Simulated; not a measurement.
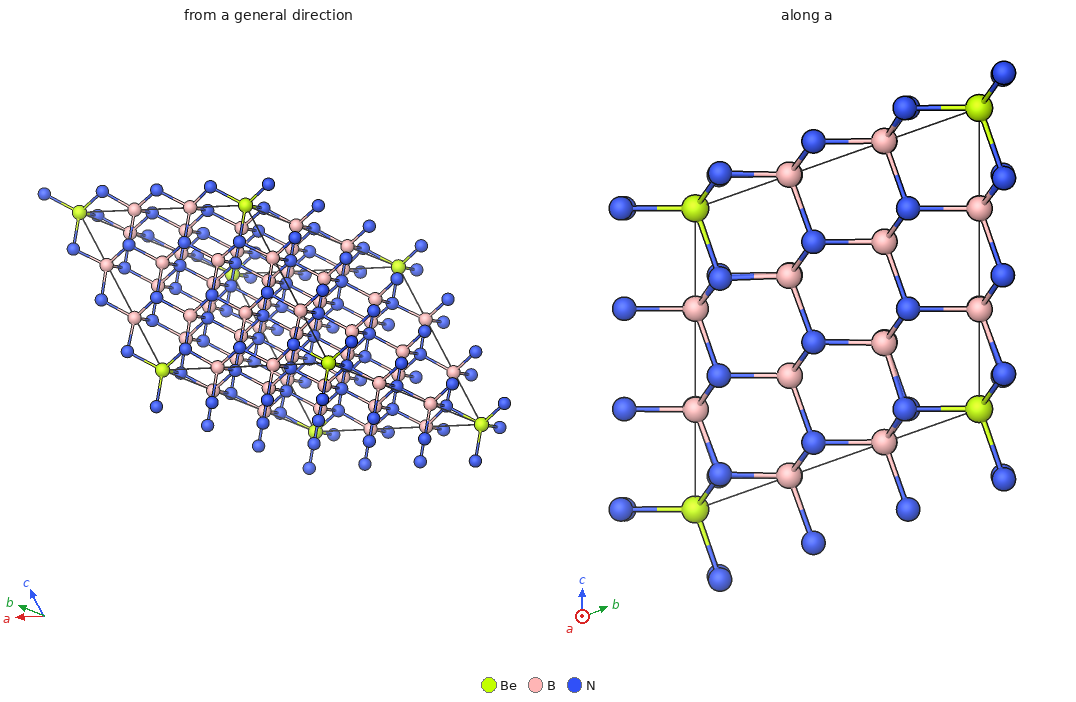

Crystal structure, ball-and-stick style, seen from a general direction and along the a axis. The edges of the simulation cell are marked. Some neighbours outside the box are added.

The composition is BeB26N27.

> What does the coordination shell of Be look like?

Each Be has four N in a tetrahedral arrangement.

> What is the coordination of B?

Each B has four N in a tetrahedral arrangement.

> How far does the bonding extend?

The bonds build a three-dimensional framework.

The model was built from a structure as deposited in the Crystallography Open Database, repeated into a supercell with a point defect put in. The atoms were relaxed in a fixed cell with the program, DFT, PBE, plane-wave PAW, scalar-relativistic, frozen cores.

Cost: the run behind this (54 atoms in its input) took 81 s on 4 threads of Arm Neoverse V1, with a peak memory of 1.6 GiB. The host was shared, so the time is rough. The program was a development build.
